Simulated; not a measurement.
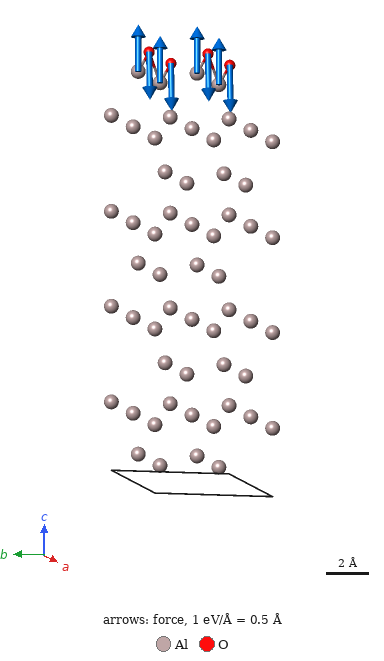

Starting geometry of a slab of composition Al9O (cut from the P6_3/mmc phase) with the computed forces as blue arrows. Style: ball-and-stick. Shown: the 2 × 2 repeat of the cell, outlined in the plane, without the vacuum, from a free direction.

Case: O put at a bridge Al-Al site. The slab is the (0 0 1) face of Al with O on it. 4 atoms are held fixed.

The calculation used DFT PBEsol, scalar-relativistic, plane waves, PAW.

Input file:
```yaml
crystal:
  lattice:
    - [2.8362844918, 0.0, 0.0]
    - [-1.4181422459, 2.4562944222, 0.0]
    - [0.0, 0.0, 37.6442989108]
  atoms:
    - { symbol: Al, position: [0.3333333333, 0.6666666667, 0.2257978033] }
    - { symbol: Al, position: [0.0, 0.0, 0.2877072406] }
    - { symbol: Al, position: [0.6666666667, 0.3333333333, 0.3496166779] }
    - { symbol: Al, position: [0.0, 0.0, 0.4115261153] }
    - { symbol: Al, position: [0.3333333333, 0.6666666667, 0.4729161237] }
    - { symbol: Al, position: [0.0, 0.0, 0.5342805556] }
    - { symbol: Al, position: [0.6666666667, 0.3333333333, 0.5966221375] }
    - { symbol: Al, position: [0.0, 0.0, 0.6583877038] }
    - { symbol: Al, position: [0.3333333333, 0.6666666667, 0.7209215701] }
    - { symbol: O, position: [-0.1666666667, -0.3333333333, 0.7533301959] }
basis:
  ecutwfc: 420
kpoints:
  mp_grid: { grid: [12, 12, 1] }
hamiltonian:
  xc: pbesol
scf:
  occupations: { method: gaussian, width: 0.1 }
output:
  forces: true
  eigenvalues: true
  write_density: true
  write_potential: true
  elf: true
  volumetric_format: npy
relax:
  adjacent_minimum: "off"
  f_tol: 0.03
  max_steps: 70
  constraints: [{ sites: [0, 1, 2, 3] }]
efield:
  axis: 3
  dipole_correction: true
  ramp_width: 0.04
```

Launched with:
```bash
dft run input.yaml --threads 1 --pin off --max-ram 2560MiB --backend cpu --events-out ev --progress --plain --runs-dir out
```

Is this structure relaxed? If not, where do the atoms go?

Answer. It isn't relaxed: the largest force vector, on O10, is 4.66 eV/Å. The final displacements follow the starting forces only in part (cosine between the two patterns 0.38). The largest move is that of O10, 0.95 Å at 56° to the normal (−c side). By element the largest moves are O 0.95 Å, Al 0.05 Å. The cell stays as it was. Some distances before and after: Al9–O10 2.743 → 1.791 Å, Al9–O10 (another image) 1.871 → 1.791 Å. New near contacts form: Al9–O10 (2.74 → 1.79 Å). Among the angles between lasting bonds that change: Al9–O10–Al9 98.6° → 104.7°, O10–Al9–O10 98.6° → 104.7°. Over 8 geometry steps the energy falls by 1.950 eV per cell of the calculation. Largest force component left free by the constraints: 4.7 eV/Å at the start, 0.015 eV/Å at the end.

Limits of the set-up: the cell has an odd number of electrons but was run without spin polarisation; the periodic images lie only 2.8 Å apart, so the values are limited by the cell's size.

Cost: the PBEsol relaxation behind this (10 atoms in its input) took 2.7 min (wall time) on one thread of Intel Xeon 6975P-C (Granite Rapids), with a peak memory of 0.65 GiB. The host was shared with other jobs. The program was a development build.
